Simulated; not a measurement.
A series of calculations on MgPd

### Vibrations

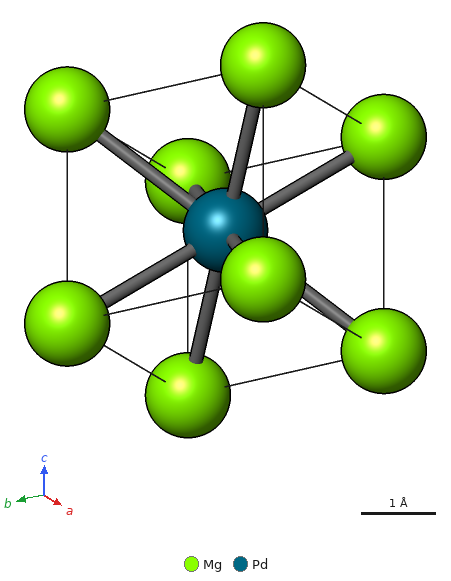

Phonons of crystalline MgPd at 0.98 times its rest volume, space group Pm-3m (No. 221), at the zone centre. A ball-and-stick model of the cell of the calculation, seen from a free direction.

These are results of an electronic-structure code, DFT PBEsol, scalar-relativistic, plane waves, PAW, not measurements. Settings: plane-wave cutoff 420 eV; k-point mesh 14 × 14 × 14; occupations fermi dirac; smearing width 0.15 eV; no spin polarisation.

The frequencies depend somewhat on the k-mesh and the smearing.

Question: Give the spectrum at this point.

Answer: The calculation's cell holds 2 atoms, so there are 3 optical modes, in 1 level. The optical modes span T₁u. No level is unstable.

```tsv
level	symmetry	frequency (cm⁻¹)	activity
1	T₁u	258	infrared-active
```

In this calculation the crystal has no gap, so free carriers would screen its infrared response.

The modes drawn as arrows (one member of each degenerate set):

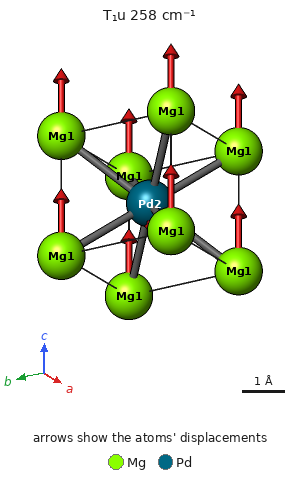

### One mode

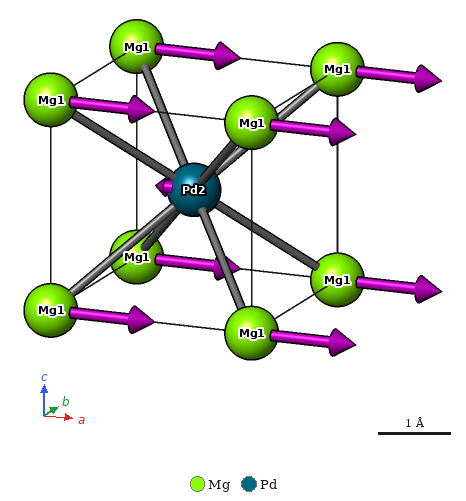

One vibrational mode of solid MgPd relaxed at 10 GPa at the zone centre. The purple arrows give the relative displacements of the atoms. A ball-and-stick model of the cell of the calculation, seen slightly off an axis.

All numbers below come from an electronic-structure code, DFT PBEsol, scalar-relativistic, plane waves, PAW. Settings: plane-wave cutoff 420 eV; k-point mesh 14 × 14 × 14; occupations fermi dirac; smearing width 0.15 eV; target pressure 10 GPa; no spin polarisation.

The frequencies depend somewhat on the k-mesh and the smearing.

What mode is this, and where does it lie in the spectrum?

This is the T₁u mode (triply degenerate; one member of the set is drawn) at 286 cm⁻¹, the only optical level, infrared-active by symmetry. The Mg sublattice moves against the Pd sublattice, along a; the kinetic energy is shared as Mg 81 %, Pd 19 %. In this calculation the crystal has no gap, so free carriers would screen its infrared response.

### Softest mode

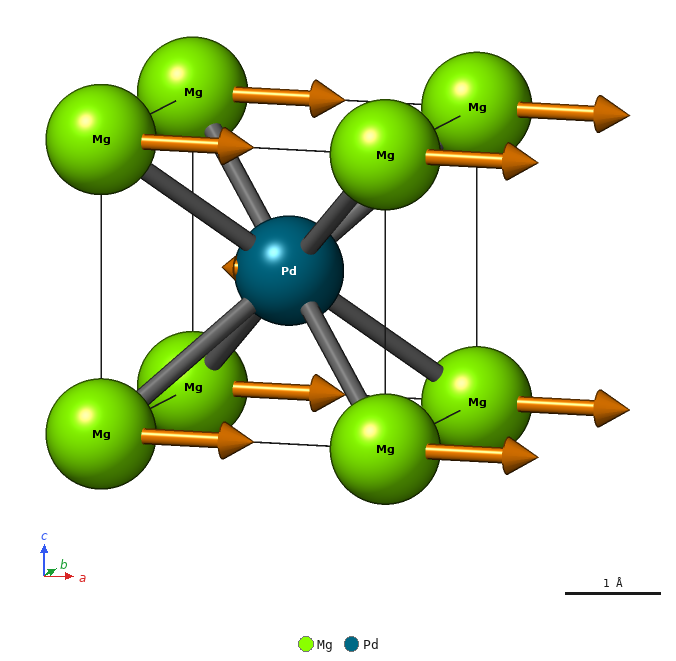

The lowest optical mode of crystalline MgPd, space group Pm-3m (No. 221), at the zone centre. The orange arrows are the displacements of the atoms (eigenvector over the root of the mass), of arbitrary overall length and sign. Style: ball-and-stick. Shown: the cell of the calculation, slightly off an axis.

The calculation used DFT PBEsol, scalar-relativistic, plane waves, PAW. (plane-wave cutoff 420 eV; k-point mesh 14 × 14 × 14; occupations fermi dirac; smearing width 0.15 eV; no spin polarisation)

The frequencies depend somewhat on the k-mesh and the smearing.

Question: Is this crystal at a minimum with respect to the drawn distortion?

Answer: Yes: this softest mode has a real frequency, and so have all others here. That speaks for this wave vector alone: the rest of the zone isn't judged here. This is the T₁u mode (triply degenerate; one member of the set is drawn) at 7.44 THz, the only optical level, infrared-active by symmetry. The Mg sublattice moves against the Pd sublattice, along a; the kinetic energy is shared as Mg 81 %, Pd 19 %. In this calculation the crystal has no gap, so free carriers would screen its infrared response.

### Softest mode

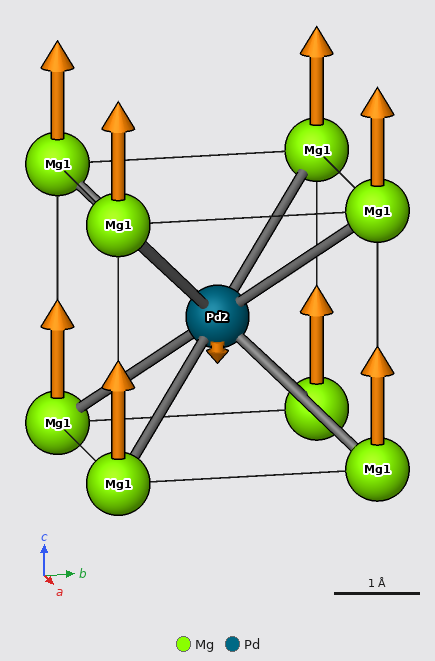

The lowest optical mode of solid MgPd at 1.02 times its rest volume, space group Pm-3m (No. 221), at the zone centre. Displacements are drawn as orange arrows; their common scale and sign are arbitrary. Style: ball-and-stick. Shown: the cell of the calculation, slightly off an axis.

All numbers below come from an electronic-structure code, DFT PBEsol, scalar-relativistic, plane waves, PAW. Set-up: plane-wave cutoff 420 eV; k-point mesh 14 × 14 × 14; occupations fermi dirac; smearing width 0.15 eV; no spin polarisation.

The frequencies depend somewhat on the k-mesh and the smearing.

### Is this crystal at a minimum with respect to the drawn distortion?

Yes: this softest mode has a real frequency, and so have all others here. That speaks for this wave vector alone: the rest of the zone isn't judged here. This is the T₁u mode (triply degenerate; one member of the set is drawn) at 239 cm⁻¹, the only optical level, infrared-active by symmetry. The Mg sublattice moves against the Pd sublattice, along c; the kinetic energy is shared as Mg 81 %, Pd 19 %. In this calculation the crystal has no gap, so free carriers would screen its infrared response.

Time and hardware: 4 timed runs behind this (PBEsol phonon) took 43 to 47 s of wall time each, on one thread of Arm Neoverse V1. Launch command: `dft run input.yaml --threads 1 --pin off --max-ram 3072MiB --backend cpu --events-out ev --progress --plain --runs-dir out`. The hosts were shared, and the program was a development build.
